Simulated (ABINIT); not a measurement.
## Single-point calculation, with input and output: SiO₂ (part 1 of 4)

- system: SiO₂ (P6₂22, 9 atoms in the cell)
- method: Kohn-Sham DFT of a periodic cell, PBE, JTH PAW PBE v2.0, no spin polarisation (ABINIT 10.8.3)

The structure derives from a Materials Project entry.

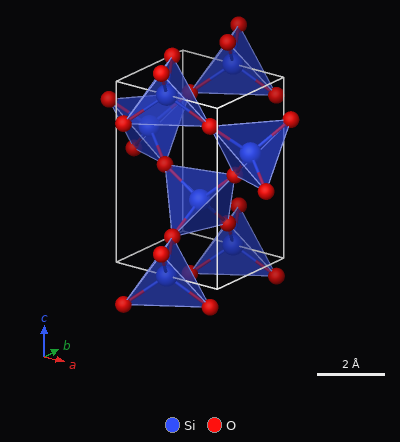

The structure as given in the input (polyhedral view of the cell of the calculation, seen slightly off an axis; polyhedra are completed across the faces of the cell). An atom can appear more than once, as a periodic image.

Key numbers

```tsv
quantity	value
outcome	converged
space group (tolerance 0.01 Å)	P6₂22 (180)
electrons treated	48
free energy	−2974.7911 eV
Fermi energy	4.056 eV
gap on the k-point mesh	5.70 eV
pressure	3.09 GPa
largest force (length of the vector)	0.142 eV/Å
hardware	4 threads of Arm Neoverse V1, 24 GiB of memory available, shared host
wall time	48 s (CPU time 3.2 min)
peak memory	0.6 GiB
```

The input
```
pp_dirpath "./"
pseudos "Si.GGA_PBE-JTH.xml, O.GGA_PBE-JTH.xml"

acell 5.0610887587 5.0610887586 5.54050141 Angstrom
rprim
     1.0000000000     0.0000000000     0.0000000000
    -0.5000000000     0.8660254038     0.0000000000
     0.0000000000     0.0000000000     1.0000000000
ntypat 2
znucl 14 8
natom 9
typat 1 1 1 2 2 2 2 2 2
xred
     0.5000000000     0.0000000000     0.0000000000
     0.5000000000     0.5000000000     0.3333333333
     0.0000000000     0.5000000000     0.6666666667
     0.4172565700     0.2086282850     0.1666666667
     0.7913717150     0.2086282850     0.8333333333
     0.2086282850     0.4172565700     0.5000000000
     0.5827434300     0.7913717150     0.1666666667
     0.2086282850     0.7913717150     0.8333333333
     0.7913717150     0.5827434300     0.5000000000

ecut 23.0
pawecutdg 45.0
pawxcdev 0
pawovlp 30

kptopt 1
ngkpt 6 6 5
nshiftk 1
shiftk 0.0 0.0 0.0

ixc 11

nband 29
occopt 3
tsmear 0.00183747

nstep 100
tolvrs 1.0e-9

iomode 3
prtwf 0
prtden 0
prteig 0
prtebands 0
enunit 2
prtvol 2
```

Launch command:
```bash
mpirun --bind-to none -np 4 abinit run.abi > log 2>&1
```

Output
```
.Version 10.8.3 of ABINIT
 Symmetries : space group P6_2 2 2 (#180); Bravais hP (primitive hexag.)
================================================================================
 Values of the parameters that define the memory need of the present run
     intxc =       0    ionmov =       0      iscf =      17    lmnmax =       8
     lnmax =       4     mgfft =      48  mpssoang =       2    mqgrid =    3162
     natom =       9  nloc_mem =       2    nspden =       1   nspinor =       1
    nsppol =       1      nsym =      12    n1xccc =       1    ntypat =       2
    occopt =       3   xclevel =       2
       mpw =        4388          nfft =       97200          nkpt =          21
Pmy_natom=         3
 PAW method is used; the additional fine FFT grid is defined by:
   mgfftf=        64    nfftf =    230400
================================================================================
================================================================================

--------------------------------------------------------------------------------
------------- Echo of variables that govern the present computation ------------
--------------------------------------------------------------------------------
 -outvars: echo values of preprocessed input variables --------
            acell      9.5640716529E+00  9.5640716527E+00  1.0470030265E+01 Bohr
              amu      2.80855000E+01  1.59994000E+01
             ecut      2.30000000E+01 Hartree
           enunit           2
              ixc          11
         kptrlatt        6    0    0      0    6    0      0    0    5
          kptrlen      5.23501513E+01
            natom           9
            nband          29
            ngfft          45      45      48
          ngfftdg          60      60      64
             nkpt          21
            nstep         100
             nsym          12
           ntypat           2
           occopt           3
        pawecutdg      4.50000000E+01 Hartree
          pawovlp      3.0000000000E+01
         pawxcdev           0
           prtden           0
        prtebands           0
           prteig           0
           prtvol           2
            prtwf           0
            rprim      1.0000000000E+00  0.0000000000E+00  0.0000000000E+00
                      -5.0000000000E-01  8.6602540380E-01  0.0000000000E+00
                       0.0000000000E+00  0.0000000000E+00  1.0000000000E+00
          spgroup         180
           tolvrs      1.00000000E-09
           tsmear      1.83747000E-03 Hartree
            typat      1  1  1  2  2  2  2  2  2
           useylm           1
           xangst      2.5305443793E+00  3.2440949451E-16  2.0503974111E-16
                       1.2652721897E+00  2.1915157179E+00  1.8468338033E+00
                      -1.2652721896E+00  2.1915157179E+00  3.6936676067E+00
                       1.5838294020E+00  9.1442433156E-01  9.2341690167E-01
                       3.4772593568E+00  9.1442433156E-01  4.6170845083E+00
                       2.0863218675E-11  1.8288486631E+00  2.7702507050E+00
                       9.4671497745E-01  3.4686071043E+00  9.2341690167E-01
                      -9.4671497737E-01  3.4686071043E+00  4.6170845083E+00
                       2.5305443794E+00  2.5541827727E+00  2.7702507050E+00
            xcart      4.7820358264E+00  6.1304509728E-16  3.8746895563E-16
                       2.3910179133E+00  4.1413645075E+00  3.4900100884E+00
                      -2.3910179132E+00  4.1413645075E+00  6.9800201767E+00
                       2.9930037998E+00  1.7280115495E+00  1.7450050442E+00
                       6.5710678530E+00  1.7280115495E+00  8.7250252209E+00
                       3.9425769401E-11  3.4560230990E+00  5.2350151326E+00
                       1.7890320267E+00  6.5547174655E+00  1.7450050442E+00
                      -1.7890320265E+00  6.5547174655E+00  8.7250252209E+00
                       4.7820358265E+00  4.8267059159E+00  5.2350151326E+00
             xred      5.0000000000E-01  7.4014868308E-17  3.7007434154E-17
                       5.0000000000E-01  5.0000000000E-01  3.3333333333E-01
                       7.7164844782E-17  5.0000000000E-01  6.6666666667E-01
                       4.1725657000E-01  2.0862828500E-01  1.6666666667E-01
                       7.9137171500E-01  2.0862828500E-01  8.3333333333E-01
                       2.0862828500E-01  4.1725657000E-01  5.0000000000E-01
                       5.8274343000E-01  7.9137171500E-01  1.6666666667E-01
                       2.0862828500E-01  7.9137171500E-01  8.3333333333E-01
                       7.9137171500E-01  5.8274343000E-01  5.0000000000E-01
            znucl       14.00000    8.00000

================================================================================

 chkinp: Checking input parameters for consistency.

================================================================================
== DATASET  1 ==================================================================

--- !DatasetInfo
iteration_state: {dtset: 1, }
dimensions: {natom: 9, nkpt: 21, mband: 29, nsppol: 1, nspinor: 1, nspden: 1, mpw: 4388, }
cutoff_energies: {ecut:  23.0, pawecutdg:  45.0, }
electrons: {nelect:   4.80000000E+01, charge:   0.00000000E+00, occopt:   3.00000000E+00, tsmear:   1.83747000E-03, }
meta: {optdriver: 0, ionmov: 0, optcell: 0, iscf: 17, paral_kgb: 0, }
...

 Exchange-correlation functional for the present dataset will be:
  GGA: Perdew-Burke-Ernzerhof functional - ixc=11
  J.P.Perdew, K.Burke, M.Ernzerhof, PRL 77, 3865 (1996)

 Real(R)+Recip(G) space primitive vectors, cartesian coordinates (Bohr,Bohr^-1):
 R(1)=  9.5640717  0.0000000  0.0000000  G(1)=  0.1045580  0.0603666  0.0000000
 R(2)= -4.7820358  8.2827290  0.0000000  G(2)=  0.0000000  0.1207332  0.0000000
 R(3)=  0.0000000  0.0000000 10.4700303  G(3)=  0.0000000  0.0000000  0.0955107
 Unit cell volume ucvol=  8.2940034E+02 bohr^3
 Angles (23,13,12)=  9.00000000E+01  9.00000000E+01  1.20000000E+02 degrees

 Coarse grid specifications (used for wave-functions):

 getcut: wavevector=  0.0000  0.0000  0.0000  ngfft=  45  45  48
         ecut(hartree)=     23.000   => boxcut(ratio)=   2.12356

 Fine grid specifications (used for densities):

 getcut: wavevector=  0.0000  0.0000  0.0000  ngfft=  60  60  64
         ecut(hartree)=     45.000   => boxcut(ratio)=   2.02423

--- Pseudopotential description ------------------------------------------------
- pspini: atom type   1  psp file is ./Si.GGA_PBE-JTH.xml
 Pseudopotential format is: paw10
 basis_size (lnmax)=  4 (lmn_size=  8), orbitals=   0   0   1   1
 Spheres core radius: rc_sph= 1.90944987
 Shapefunction is BESSEL type: shapef(r,l)=aa(1,l)*jl(q(1,l)*r)+aa(2,l)*jl(q(2,l)*r)
 Radius for shape functions =  1.60149249
 Compensation charge density is not taken into account in XC energy/potential

- pspini: atom type   2  psp file is ./O.GGA_PBE-JTH.xml
 Pseudopotential format is: paw10
 basis_size (lnmax)=  4 (lmn_size=  8), orbitals=   0   0   1   1
 Spheres core radius: rc_sph= 1.41465230
 Shapefunction is SIN type: shapef(r)=[sin(pi*r/rshp)/(pi*r/rshp)]**2
 Radius for shape functions =  1.20231231
 Compensation charge density is not taken into account in XC energy/potential

   2.00391564E+03                                ecore*ucvol(ha*bohr**3)
--------------------------------------------------------------------------------

================================================================================

--- !BeginCycle
iteration_state: {dtset: 1, }
solver: {iscf: 17, nstep: 100, nline: 4, wfoptalg: 10, }
tolerances: {tolvrs: 1.00E-09, }
...

     iter   Etot(hartree)      deltaE(h)  residm     nres2
 ETOT  1  -109.59778841480    -1.096E+02 5.638E-02 1.363E+02
 ETOT  2  -109.36333230947     2.345E-01 1.460E-02 4.302E+01
 ETOT  3  -109.31962738442     4.370E-02 3.062E-03 2.984E+00
 ETOT  4  -109.32058508592    -9.577E-04 1.471E-03 4.955E-02
 ETOT  5  -109.32128162089    -6.965E-04 7.934E-04 1.139E-02
 ETOT  6  -109.32150363117    -2.220E-04 3.627E-04 1.036E-03
 ETOT  7  -109.32154686141    -4.323E-05 1.648E-04 1.121E-04
 ETOT  8  -109.32155416786    -7.306E-06 7.879E-05 5.300E-06
 ETOT  9  -109.32155567595    -1.508E-06 8.658E-05 9.653E-07
 ETOT 10  -109.32155620048    -5.245E-07 1.022E-04 6.309E-07
 ETOT 11  -109.32155638248    -1.820E-07 1.040E-04 1.049E-07
 ETOT 12  -109.32155644833    -6.585E-08 1.117E-04 1.043E-07
 ETOT 13  -109.32155647303    -2.470E-08 1.027E-04 3.094E-09
 ETOT 14  -109.32155648259    -9.558E-09 9.907E-05 7.636E-09
 ETOT 15  -109.32155648634    -3.754E-09 8.272E-05 2.158E-10

 At SCF step   15       nres2   =  2.16E-10 < tolvrs=  1.00E-09 =>converged.

 Cartesian components of stress tensor (hartree/bohr^3)
  sigma(1 1)= -1.05175809E-04  sigma(3 2)=  0.00000000E+00
  sigma(2 2)= -1.05175809E-04  sigma(3 1)=  0.00000000E+00
  sigma(3 3)= -1.04262451E-04  sigma(2 1)= -3.20316447E-14

--- !ResultsGS
iteration_state: {dtset: 1, }
comment   : Summary of ground state results
lattice_vectors:
- [  9.5640717,   0.0000000,   0.0000000, ]
- [ -4.7820358,   8.2827290,   0.0000000, ]
- [  0.0000000,   0.0000000,  10.4700303, ]
lattice_lengths: [   9.56407,    9.56407,   10.47003, ]
lattice_angles: [ 90.000,  90.000, 120.000, ] # degrees, (23, 13, 12)
lattice_volume:   8.2940034E+02
convergence: {deltae: -3.754E-09, res2:  2.158E-10, residm:  8.272E-05, diffor: null, }
etotal    :  -1.09321556E+02
entropy   :   0.00000000E+00
fermie    :   1.49042718E-01
cartesian_stress_tensor: # hartree/bohr^3
- [ -1.05175809E-04,  -3.20316447E-14,   0.00000000E+00, ]
- [ -3.20316447E-14,  -1.05175809E-04,   0.00000000E+00, ]
- [  0.00000000E+00,   0.00000000E+00,  -1.04262451E-04, ]
pressure_GPa:   3.0854E+00
xred      :
- [  5.0000E-01,   7.4015E-17,   3.7007E-17, Si]
- [  5.0000E-01,   5.0000E-01,   3.3333E-01, Si]
- [  7.7165E-17,   5.0000E-01,   6.6667E-01, Si]
- [  4.1726E-01,   2.0863E-01,   1.6667E-01,  O]
- [  7.9137E-01,   2.0863E-01,   8.3333E-01,  O]
- [  2.0863E-01,   4.1726E-01,   5.0000E-01,  O]
- [  5.8274E-01,   7.9137E-01,   1.6667E-01,  O]
- [  2.0863E-01,   7.9137E-01,   8.3333E-01,  O]
- [  7.9137E-01,   5.8274E-01,   5.0000E-01,  O]
cartesian_forces: # hartree/bohr
- [ -0.00000000E+00,  -9.63735264E-20,  -8.19238441E-25, ]
- [ -0.00000000E+00,  -9.63735264E-20,  -8.47034072E-24, ]
- [  1.40768771E-29,  -9.63735264E-20,  -8.19238441E-25, ]
- [ -2.38342289E-03,  -1.37606985E-03,  -8.19238441E-25, ]
- [  2.38342289E-03,  -1.37606985E-03,   1.90596165E-22, ]
- [ -0.00000000E+00,  -2.75213970E-03,  -8.19238441E-25, ]
- [  2.38342289E-03,   1.37606985E-03,  -8.19238441E-25, ]
- [ -2.38342289E-03,   1.37606985E-03,  -1.77210394E-22, ]
- [ -0.00000000E+00,   2.75213970E-03,  -8.19238441E-25, ]
force_length_stats: {min:   9.63735264E-20, max:   2.75213970E-03, mean:   1.83475980E-03, }
...

 Integrated electronic density in atomic spheres:
 ------------------------------------------------
 Atom  Sphere_radius  Integrated_density
    1        1.90945          2.01315230
    2        1.90945          1.99881932
    3        1.90945          1.99881932
    4        1.41465          4.74323720
    5        1.41465          4.74323720
    6        1.41465          4.74764115
    7        1.41465          4.74323720
    8        1.41465          4.74323720
    9        1.41465          4.74764115

================================================================================

 ----iterations are completed or convergence reached----
```
